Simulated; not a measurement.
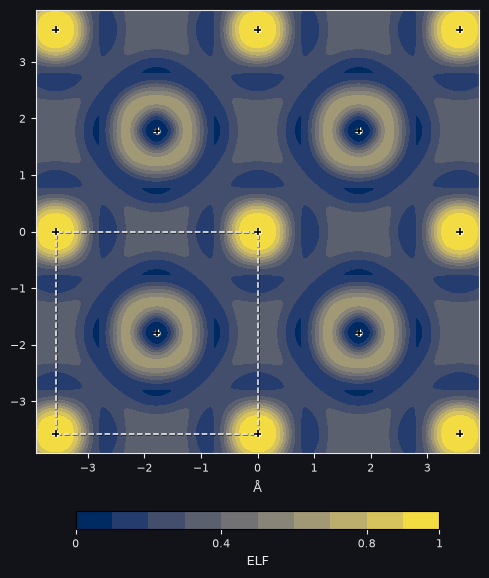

The electron localisation function on a plane through atoms (crosses mark nuclei in the plane).

Theory: Kohn-Sham DFT of a periodic cell, PBE, built-in PAW.

Candidates:
A. TiCo₃, a = 3.57 Å, b = 3.57 Å, c = 3.57 Å, α = 90.00°, β = 90.00°, γ = 90.00°. Space group Pm-3m; computed pressure about 6 GPa in this cell; the program warned that a starting moment wasn't kept; spin-polarised.
B. CrN, a = 2.61 Å, b = 2.61 Å, c = 2.61 Å, α = 90.00°, β = 90.00°, γ = 90.00°. Space group Pm-3m; a generated structure, not necessarily the stable one; built by placing these elements on a known structure type; computed pressure about −27 GPa in this cell; spin-polarised.
C. Mg, a = 4.39 Å, b = 4.39 Å, c = 4.35 Å, α = 90.00°, β = 90.00°, γ = 90.00°. Space group P4/mmm; a generated structure, not necessarily the stable one.

Q: Which candidate gave the map?

A: Candidate A: TiCo₃ on the (001) plane of the conventional cell, which holds Co and Ti. Ti–Co (2.53 Å): the ELF is about 0.20 at the midpoint: no shared electron pair shows on this line.

Wall time of the runs: PBE relaxation (3 atoms), 2.6 s on 2 threads of Arm Neoverse V1; PBE band structure (2 atoms), 4.6 s on 2 threads of Arm Neoverse N1; PBE single point (4 atoms), 9.3 s on 2 threads of Arm Neoverse V1. This isn't a like-for-like benchmark. The hosts were shared with other jobs. The program was a development build.
